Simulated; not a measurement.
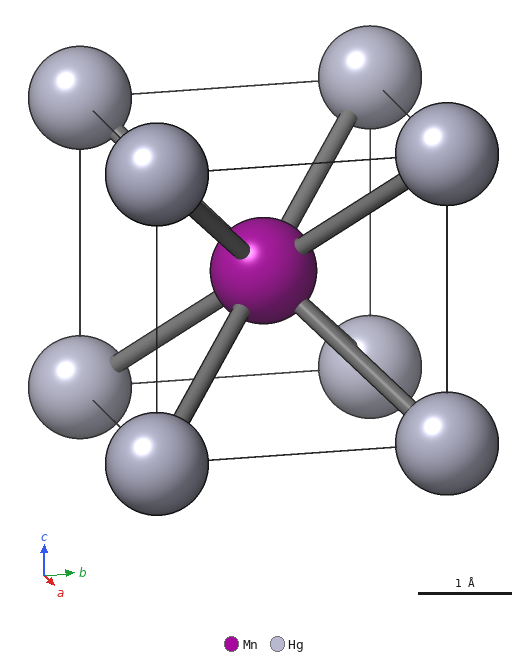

Normal modes of solid MnHg, space group Pm-3m (No. 221), at the zone centre. A ball-and-stick model of the cell of the calculation, seen slightly off an axis.

These are results of DFT PBEsol, scalar-relativistic, plane waves, PAW, not measurements.

Input
```yaml
crystal:
  lattice:
    - [3.2407454064, 0.0, 0.0]
    - [0.0, 3.2407454064, 0.0]
    - [0.0, 0.0, 3.2407454064]
  atoms:
    - { symbol: Mn, position: [0.5, 0.5, 0.5], spin: 4.04 }
    - { symbol: Hg, position: [0.0, 0.0, 0.0] }
basis:
  ecutwfc: 420
kpoints:
  mp_grid: { grid: [12, 12, 12] }
hamiltonian:
  xc: pbesol
scf:
  occupations: { method: gaussian, width: 0.2 }
output:
  eigenvalues: true
  populations: true
magnetization:
  spin_polarized: true
phonons:
  method: dfpt
  eigenvectors: true
```

Launched with:
```bash
dft run input.yaml --threads 1 --pin off --max-ram 3072MiB --backend cpu --events-out ev --progress --plain --runs-dir out
```

The frequencies depend somewhat on the k-mesh and the smearing.

> Give the spectrum at this point.

The calculation's cell holds 2 atoms, so there are 3 optical modes, in 1 level. The optical modes span T₁u. No level is unstable.

| level | symmetry | frequency (cm⁻¹) | activity |
| --- | --- | --- | --- |
| 1 | T₁u | 158 | infrared-active |

In this calculation the crystal has no gap, so free carriers would screen its infrared response.

The displacement patterns (one member of each degenerate set):

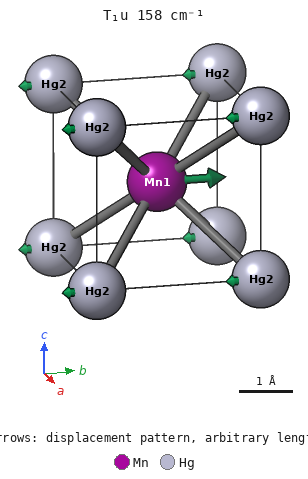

Timing: a run of the PBEsol phonon calculation behind this took 87 s of wall time on one thread of Arm Neoverse V1, with a peak memory of 0.95 GiB. The host was shared, so the time is rough. The program was a development build.
